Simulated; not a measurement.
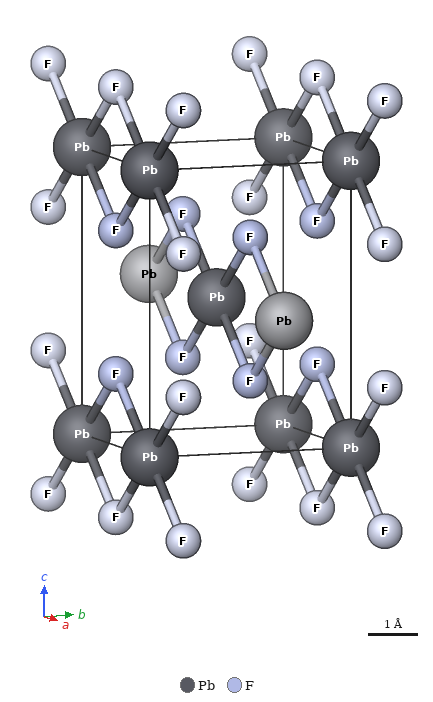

The structure (ball-and-stick view of the cell 2 times as large as that of the calculation, set on its symmetry axes, seen slightly off an axis; neighbours outside the cell are drawn fainter). An atom can appear more than once, as a periodic image.

Single-point calculation, with input and output: PbF2

- system: PbF2 (Immm, 3 atoms in the cell)
- method: DFT r2SCAN, scalar-relativistic, plane waves, PAW, no spin polarisation

The structure derives from an entry of the Crystallography Open Database. It belongs to a series of runs on one base structure; here: strain -0.1000 x Voigt [0, 0, 0, 0, 1, 0], atoms carried along. Figures and captions count atoms from 1; the log counts them from 0 in places.

**Log**
```
Engine: dft, aarch64-unknown-linux-gnu
Pseudopotentials: kind: paw
Pseudopotential: Pb, paw, valence charge 14, recommended cutoff 500 eV (meta_gga), Pb.paw
Pseudopotential: F, paw, valence charge 7, recommended cutoff 500 eV (meta_gga), F.paw
Functional definition: r2SCAN
  parameter k0 = 0.174
  parameter k1 = 0.065
  parameter a1 = 4.9479
  exchange = r2scan_x(k0 = k0, k1 = k1, a1 = a1)
  correlation = r2scan_c
Crystal: 3 atoms, lattice volume = 52.257 Å³
Basis set: ecut = 500 eV, 1337 PW (Γ), exchange–correlation on 128×120×128 points (64 copies of the dense FFT grid, shifted against one another)
Bands: 18, of which v1, the nominal top of the filled ones, is band 14 counted from 1 (13 counted from 0)
Symmetry: 8 space group operations
Space group: Immm (ITA 71), of the structure as read, at distance tolerance 3.7e-5 Å
k-points: 95 of 512
Non-local potential: Pb, projectors of the file, l = 0: 2, l = 1: 2, l = 2: 2, l = 3: 2
Non-local potential: F, projectors of the file, l = 0: 2, l = 1: 2, l = 2: 1
PAW form: soft (Blöchl's): semilocal exchange-correlation on the pseudo side does not see the compensation charge
PAW frozen core: Pb, regenerated for the run's functional (the file was generated under x = pbe(κ = 0.804, μ = 0.2195149727645171), c = pbe(β = 0.06672455060314922))
PAW frozen core: F, regenerated for the run's functional (the file was generated under x = pbe(κ = 0.804, μ = 0.2195149727645171), c = pbe(β = 0.06672455060314922))
PAW one-centre angular grid: Pb, 590 points (default); XC on 160 Gauss nodes
PAW one-centre angular grid: F, 302 points (default); XC on 160 Gauss nodes
Initial density: superposition of atomic densities (neutral atoms: chi_scale 0, normalization atom), corrected by the library's trained network
Initial wavefunctions: pseudopotential atomic-orbital guess
Functional: x = r2scan, c = r2scan; τ floored in thin density (d = 2e-4 eV/Å³)
SCF iter   1: F=—  HF=-13542.154058 eV  |F-HF|=—  |Δ(HF+E_count)|=         —  Δρ=9.41e-3  dr2=4.19e-2  dr2_τ=5.69e-2  ethr=1.77e-3  ⟨swp⟩=5.8  Hψ=8540  notcnv=0
preconditioner: auto → none  [insulator: Δε(μ)=4.934 eV  Ē_g=18.183 eV  σ=0.050 eV  W_gap=1.00  n_scr=14 (ndim 8)  ℏωp=27.2 eV  f_vac=0.133  D(μ)=0.00/eV (n_scr^D=0)  ε∞_Penn≈3.2]
SCF iter   2: F=—  HF=-13542.185206 eV  |F-HF|=—  |Δ(HF+E_count)|=   3.11e-2  Δρ=5.65e-3  dr2=5.72e-3  dr2_τ=1.48e-3  ethr=1.50e-4  ⟨swp⟩=2.0  Hψ=4180  notcnv=0
SCF iter   3: F=—  HF=-13542.184035 eV  |F-HF|=—  |Δ(HF+E_count)|=   1.17e-3  Δρ=1.54e-3  dr2=9.03e-4  dr2_τ=1.04e-4  ethr=2.04e-5  ⟨swp⟩=2.0  Hψ=3347  notcnv=0
SCF iter   4: F=—  HF=-13542.183844 eV  |F-HF|=—  |Δ(HF+E_count)|=   1.91e-4  Δρ=5.63e-4  dr2=5.74e-5  dr2_τ=1.26e-5  ethr=3.23e-6  ⟨swp⟩=2.2  Hψ=2024  notcnv=0
SCF iter   5: F=—  HF=-13542.183835 eV  |F-HF|=—  |Δ(HF+E_count)|=   9.36e-6  Δρ=9.46e-5  dr2=1.42e-6  dr2_τ=3.38e-7  ethr=2.05e-7  ⟨swp⟩=2.0  Hψ=2187  notcnv=0
SCF iter   6: F=—  HF=-13542.183836 eV  |F-HF|=—  |Δ(HF+E_count)|=   7.05e-7  Δρ=1.93e-5  dr2=1.76e-7  dr2_τ=8.30e-9  ethr=5.09e-9  ⟨swp⟩=2.0  Hψ=2850  notcnv=0
SCF iter   7: F=-13542.183836 eV  HF=-13542.183836 eV  |F-HF|=4.19e-9  |Δ(HF+E_count)|=   1.12e-8  Δρ=3.73e-6  dr2=6.38e-9  dr2_τ=2.66e-10  ethr=3.57e-10  ⟨swp⟩=8.7  Hψ=10775  notcnv=0
SCF 1 converged in 7 iterations: F = -13542.183836 eV  dr2 = 6.38e-9
  greatest PAW one-centre occupation: 0.984 electrons in one spin orbital (limit 2), on the Pb atom at site 0 (counted from 0), in its partial waves of l = 2
SCF converged after 7 iterations
Free energy (F): -13542.183836 eV
Harris-Foulkes:  -13542.183836 eV  (|F-HF|=4.19e-9)
Internal energy: -13542.183836 eV  (E = F + TS)
E sigma→0 (E₀):  -13542.183836 eV
Fermi energy:    7.101965 eV
--- Per-component energies (eV) ---
  E_band       = -146.681184
  E_kinetic    = 701.326886
  E_local      = -2270.442218  (includes V_loc(G=0)·N_el)
  E_nonlocal   = 496.539626
  E_hartree    = 875.150567
  E_xc         = -368.558252
  E_vxc        = -379.260209  (∫ρ·V_xc dr)
  E_paw        = -10834.185818  (= ΣΔE_a)
  E_vpaw       = -472.667603  (= ΣTr[D̂ρ^β])
  E_aug_tail   = 0.002071  (compensation charges beyond the density's cutoff)
  E_vtau       = 27.521188  (kinetic-family band-sum trace: ∫τ·v_τ [+ j·A + Jᵃ·Aᵃ] dr)
  E_ewald      = -2142.919417
  E_core_change = 0.902719  (= ΣΔE_core)
  E_smearing   = -0.000000  (= −TS)
  E_closure    = 0.000000  (closes the sum)
  Σ components = -13542.183836   (vs F -13542.183836, Δ=0.00e0)
--- Forces (eV/Å), atoms counted from 1 ---
  atom   1  Pb     0.00000000     0.00000000     0.00000000
  atom   2  F     -0.00000000     0.26968137     0.00000000
  atom   3  F      0.00000000    -0.26968137    -0.00000000
  max |Σ_I F_I| component: 0.00e0 eV/Å
--- Stress (GPa, compression-positive) ---
        0.238359       0.000000       3.310410
        0.000000       0.312204      -0.000000
        3.310410      -0.000000       0.238359
  P = ⅓ Tr σ = 0.2630 GPa (2.630 kbar)
--- Band table (eV; the first three rows and the last of 95) ---
  k-point 0: bands = ["-17.8056", "-17.2287", "-10.3180", "-10.3104", "-10.2934", "-10.2640", "-10.2619", "-0.0227", "1.8622", "2.0378", "2.0466", "2.2750", "2.4264", "2.6050", "11.2255", "11.9565", "12.6343", "15.2925"]
  k-point 1: bands = ["-17.7801", "-17.2519", "-10.3100", "-10.2886", "-10.2880", "-10.2628", "-10.2625", "-0.2843", "1.8064", "1.9788", "1.9797", "2.2897", "2.4628", "2.9357", "10.8958", "11.9058", "12.7469", "16.1720"]
  k-point 2: bands = ["-17.7115", "-17.3141", "-10.3020", "-10.2845", "-10.2614", "-10.2523", "-10.2261", "-0.7669", "1.7062", "1.8588", "1.8855", "2.3037", "2.3970", "3.6412", "10.2481", "12.1486", "13.0242", "17.5696"]
  k-point 94: bands = ["-17.5445", "-17.4481", "-10.2966", "-10.2417", "-10.2246", "-10.2192", "-10.0971", "-1.8663", "0.8246", "0.9928", "2.8061", "2.8282", "2.9052", "4.4888", "9.5686", "12.4099", "13.6834", "13.6945"]
```

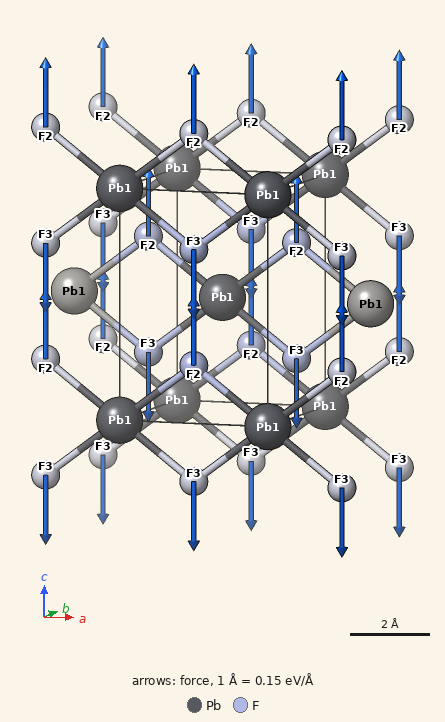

Forces on the atoms as blue arrows (ball-and-stick view of the cell 2 times as large as that of the calculation, set on its symmetry axes, seen slightly off an axis; neighbours outside the cell are drawn fainter; atoms are numbered from 1 in the order of the input). The largest act on F2, F3 (0.27 eV/Å). The geometry is not a stationary point of this energy.

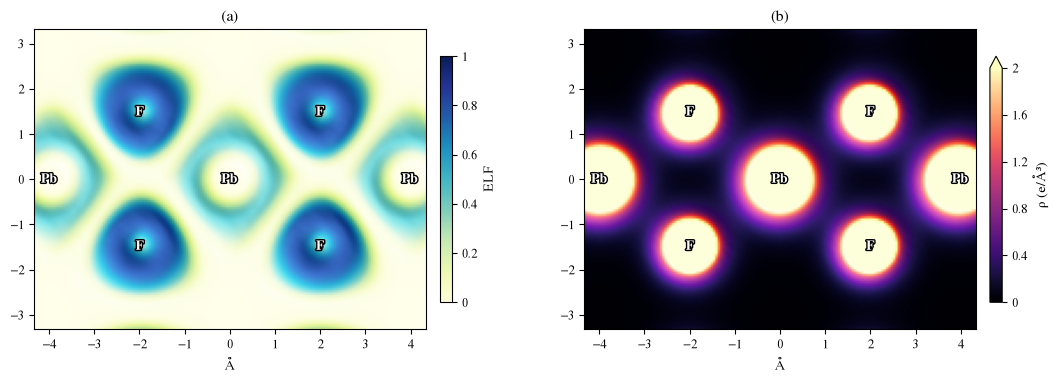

(a) ELF; (b) valence pseudo-density on the (010) plane of the conventional cell. Atoms in the plane: Pb and F. Pb–F (2.49 Å): ρ at the midpoint is about 0.29 e/Å³; the ELF is about 0.15 at the midpoint, as expected for ionic bonding with no shared pair. Away from the nuclei the density in this plane falls to 0.004 e/Å³ at its lowest. In a PAW calculation such maps are meaningful between the atoms, not at the nuclei.

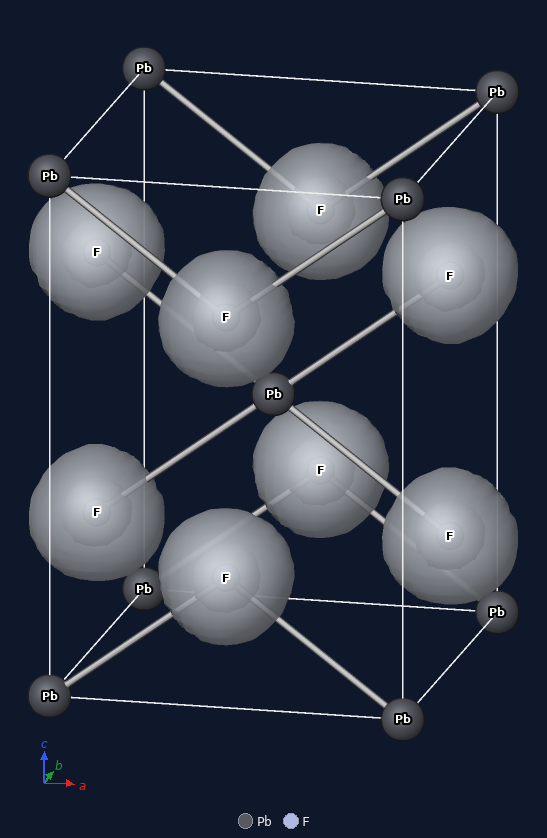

Isosurface of the electron localisation function at 0.75 (grey), seen slightly off an axis. Only the valence region is drawn (cores and ρ < 0.01 e/Å³ removed). Sticks mark near contacts. The outline is the cell set on symmetry axes.

This output came from the following input.

**The input**
```yaml
crystal:
  lattice:
    - [-0.1484925, 2.96985, 2.96985]
    - [2.8213575, 0.0, 2.8213575]
    - [2.96985, 2.96985, -0.1484925]
  atoms:
    - { symbol: Pb, position: [0.0, 0.0, 0.0] }
    - { symbol: F, position: [0.25, 0.25, 0.25] }
    - { symbol: F, position: [0.75, 0.75, 0.75] }
basis:
  ecutwfc: 500
kpoints:
  mp_grid: { grid: [8, 8, 8] }
hamiltonian:
  xc: r2scan
scf:
  occupations: { method: gaussian, width: 0.05 }
output:
  forces: true
  stress: true
  eigenvalues: true
  write_density: true
  write_potential: true
  elf: true
  volumetric_format: npy
```

Launch command:
```bash
dft run input.yaml --threads 1 --pin off --max-ram 2560MiB --backend cpu --events-out ev --progress --plain --runs-dir out
```

**Summary**

| quantity | value |
| --- | --- |
| outcome | converged |
| space group (tolerance 0.01 Å) | Immm (71) |
| electrons treated | 28 |
| free energy | −13542.1838 eV |
| Fermi energy | 7.102 eV |
| gap on the k-point mesh | 4.82 eV |
| pressure | 0.26 GPa |
| largest force (length of the vector) | 0.270 eV/Å |
| hardware | 1 thread of Arm Neoverse V1, 24 GiB of memory available, shared host |
| wall time | 15 s |
| peak memory | 0.49 GiB |

**Notes**

Spin–orbit coupling is left out, which matters for Pb.
